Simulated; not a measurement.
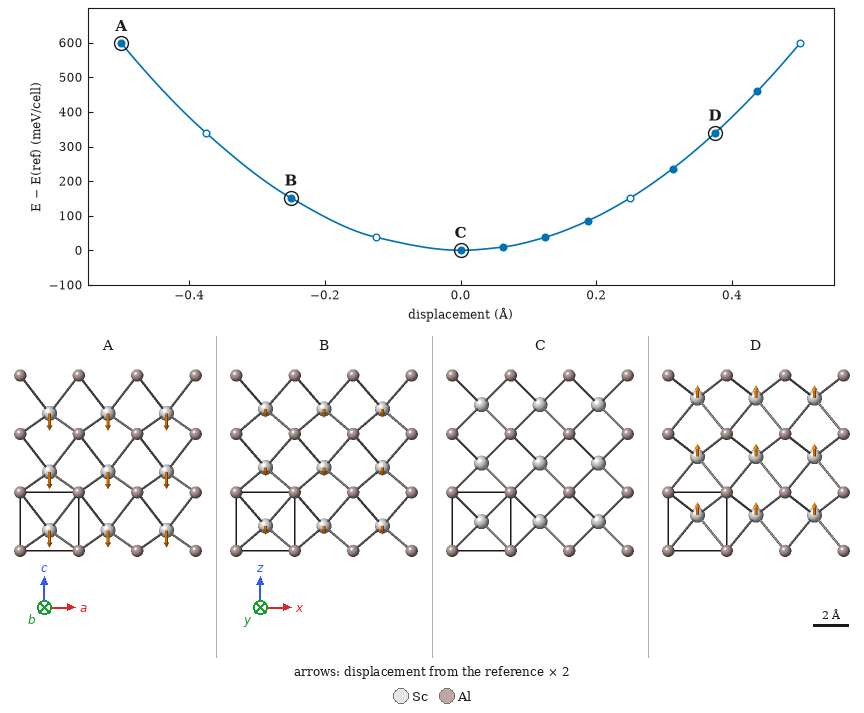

Crystalline ScAl (Pm-3m): the whole Sc sublattice is shifted rigidly, along Cartesian [0 0 1], all else fixed. The lettered frames are marked on the plot. Hollow markers are points alike by symmetry, not computed again. A ball-and-stick model of the cell of the calculation, repeated 3 × 2 × 3 with one cell outlined, seen along the b axis. Orange arrows: displacements from the reference.

The calculation used an electronic-structure code, DFT PBEsol, scalar-relativistic, plane waves, PAW. Settings: plane-wave cutoff 420 eV; k-point mesh 14 × 14 × 14; occupations gaussian; smearing width 0.15 eV; no spin polarisation. Energies (free energies at the smearing named) are counted from the cell as listed in its source, which wasn't relaxed.

**Describe the profile.**

The lowest computed point lies at the displacement 0.00 Å (0 meV/cell). At the ends of the scan the energy is 598 meV/cell (−0.50 Å) and 598 meV/cell (0.50 Å). The curvature at zero is about 4.8 eV/Å² per cell. The well is symmetric. At the highest point the shortest interatomic distance is 2.66 Å, against 2.92 Å in the reference. The distortion takes the space group from Pm-3m to P4mm.

Time and hardware: 9 of the runs behind this (PBEsol single point; inputs of 2 atoms) took 6.4 to 10 s of wall time each (median 7.9 s), on one thread of AMD EPYC 7R43 (Zen 3) or Intel Xeon at 2.5 GHz (Skylake/Cascade Lake). The hosts were shared, so the times are rough. The program was a development build.
